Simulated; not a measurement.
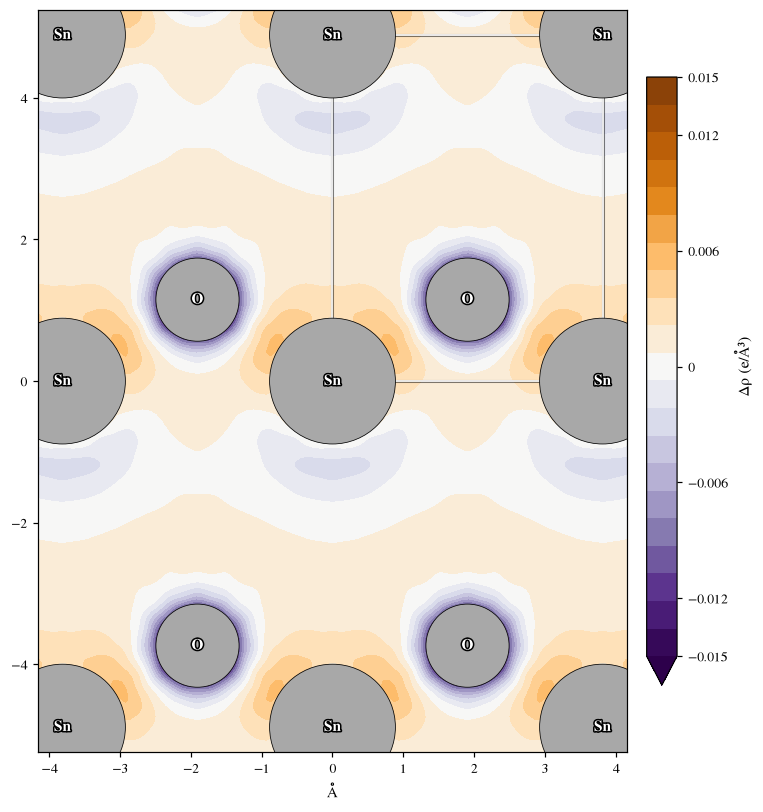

SnO. Difference of the valence pseudo-densities of two functionals at the same geometry, on the (100) plane of the calculation cell: one of PBE and PBEsol less the other.

Both computed with an electronic-structure code (plane waves, PAW), on the same k-point mesh. Grey discs cover the atomic cores.

Q: Which was subtracted from which, and what does the map show?

A: It is PBEsol less PBE. Against PBE, PBEsol gives a change of +0.004 e/Å³ at the midpoint of Sn–O.

Run times: two timed runs behind this (inputs of 4 atoms) needed 1.7 s of wall time each, on 2 threads of Intel Xeon Platinum 8581C (Emerald Rapids). The hosts were shared, and the program was a development build.
